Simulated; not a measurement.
TaN

Input file:

```
crystal:
  lattice:
    - [2.9379988584, 0.0, 0.0]
    - [-1.4689994292, 2.5889083265, 0.0]
    - [0.0, 0.0, 2.883]
  atoms:
    - { symbol: Ta, position: [0.3333333333, 0.6666666667, 0.5] }
    - { symbol: "N", position: [0.0, 0.0, 0.0] }
basis:
  ecutwfc: 420
kpoints:
  mp_grid: { grid: [18, 18, 16] }
hamiltonian:
  xc: pbesol
scf:
  occupations: { method: gaussian, width: 0.15 }
output:
  forces: true
  stress: true
  eigenvalues: true
  write_density: true
  write_potential: true
  elf: true
  volumetric_format: npy
```

Launched as:

```sh
dft run input.yaml --threads 1 --pin off --max-ram 2560MiB --backend cpu --events-out ev --progress --plain --runs-dir out
```

Below, planes, directions and counts refer to the conventional cell (a = 2.88 Å, b = 2.94 Å, c = 5.18 Å, α = 90.00°, β = 90.00°, γ = 90.00°).

Space group Amm2; changed on purpose from its base cell (strain +0.0175 x Voigt [0, 1, 0, 0, 0, 0], atoms carried along); computed pressure about −10 GPa in this cell.

Level of theory: DFT PBEsol, scalar-relativistic, plane waves, PAW.

> What can the converged valence pseudo-density and electron localisation function tell about the bonding?

Ta–N (2.23 Å): ρ at the midpoint is about 0.54 e/Å³; the ELF peaks at about 0.80 in the valence shell of N, 0.7 Å from its nucleus, and is about 0.20 at the midpoint (no localised pair shows between them).
The ELF has a maximum of about 0.80 in the space between the atoms, on no atom or two-centre bond.

> Metal or insulator at this level of theory?

It has no gap at the Fermi level in this calculation; for some compounds with open d or f shells that is a failure of the functional, or of the magnetic order tried, and not a property.

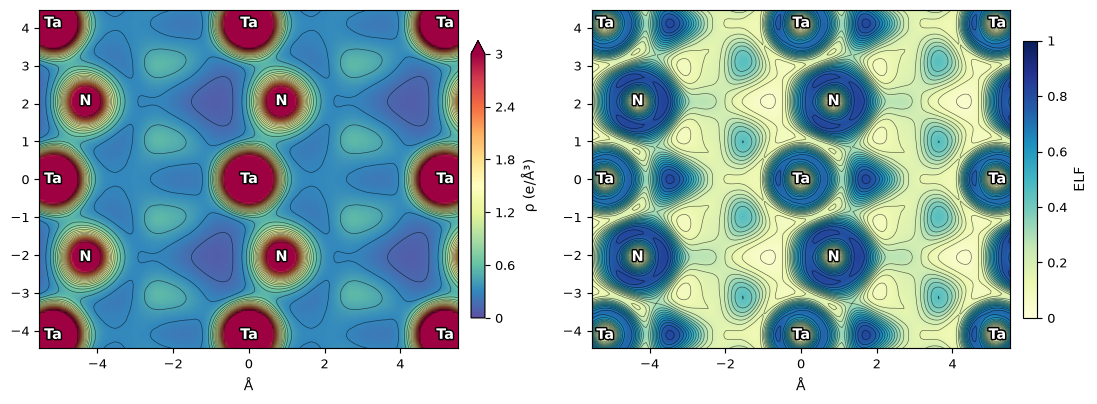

Computed valence pseudo-density and electron localisation function on the (11̄0) plane of the conventional cell, in this order. 

Core electrons are frozen (PAW), and the valence fields are smoothed inside the atomic spheres.

The PBEsol single point behind this (2 atoms in its input) took 24 s of wall time on one thread of Intel Xeon Platinum 8259CL (Skylake/Cascade Lake), with a peak memory of 0.61 GiB. The host was shared, so the time is rough. The program was a development build.
